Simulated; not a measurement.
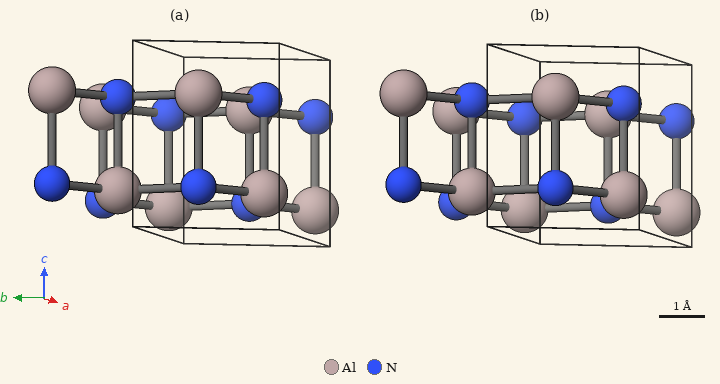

Left: a symmetric starting cell of AlN. Right: the same structure after one change, at the same scale. A ball-and-stick model of the cell of the calculation, repeated 2 × 2 × 1 with one cell outlined, seen from a free direction.

Computed with DFT PBE, scalar-relativistic, plane waves, PAW. (plane-wave cutoff 420 eV; k-point mesh 9 × 9 × 6; occupations gaussian; smearing width 0.02 eV; no spin polarisation)

**What distinguishes the right structure from the left one?**

The cell is strained by −2.2 % along c and +3.8 % across it (volume +5.2 %), the atoms keeping their fractional coordinates. No relaxation follows. The starting cell wasn't computed here and needn't be at equilibrium, so the pressure needn't be due to the change alone.

**How do the computed properties respond?**

The pressure is −9.6 GPa (not all of it need come from the change, since the unchanged cell can be under pressure at this level too). The principal stresses (compression positive) are −3.1 GPa along c and −12.9 GPa across it. All forces vanish by symmetry. Some distances before and after: Al–N 1.912 → 1.984 Å, Al–N 2.094 → 2.047 Å. The space group stays P6_3/mmc (No. 194).

Run time: the PBE single point behind this (4 atoms in its input) took 2.9 s of wall time on one thread (processor not recorded). Command: `dft run input.yaml --threads 1 --pin off --max-ram 1331MiB --backend cpu --events-out ev --progress --plain --runs-dir out`. The program was a development build.
